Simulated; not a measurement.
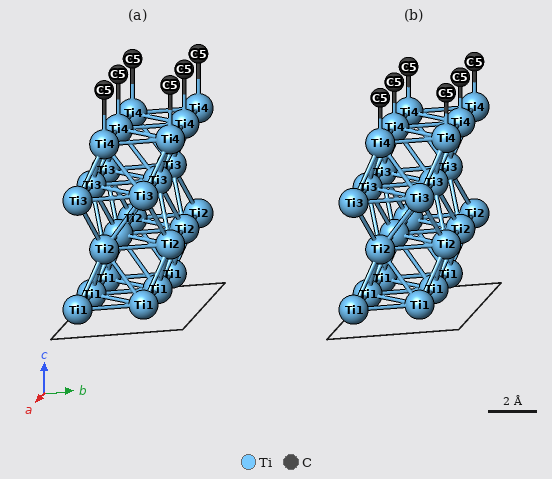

The structure of a slab of composition Ti4C (cut from the P6_3/mmc phase) before (left) and after (right) a constrained relaxation, at one scale.

Style: ball-and-stick. Shown: the 3 × 2 repeat of the cell, outlined in the plane, without the vacuum, slightly off an axis.

Case: C put at a top Ti site. The slab is the (0 0 1) face of Ti with C on it. 2 atoms are held fixed.

Method: DFT r2SCAN, scalar-relativistic, plane waves, PAW. Set-up: plane-wave cutoff 500 eV; k-point mesh 12 × 12 × 1; occupations gaussian; smearing width 0.1 eV; no spin polarisation; dipole correction; atoms relaxed in a fixed cell; force threshold 0.03 eV/Å; at most 70 steps.

**Summarise the run.**

The energy falls by 0.630 eV per cell of the calculation in 3 accepted moves (4 points after the start). Largest force component left free by the constraints: 2.8 eV/Å at the start, 0.0097 eV/Å at the end. 1 step only repeated the SCF at the same geometry. C5 moves most: 0.34 Å along the normal (−c). Largest moves by element: C 0.34 Å, Ti 0.09 Å. The lattice vectors keep their values. Some distances before and after: Ti4–C5 2.360 → 1.966 Å, Ti3–Ti4 2.741 → 2.859 Å, Ti2–Ti3 2.949 → 2.874 Å. Cost: 2.7 min on 1 thread of Arm Neoverse V2 (shared host), peak memory 0.89 GiB.

Limits of the set-up: the periodic images lie only 2.9 Å apart, so the values are limited by the cell's size.
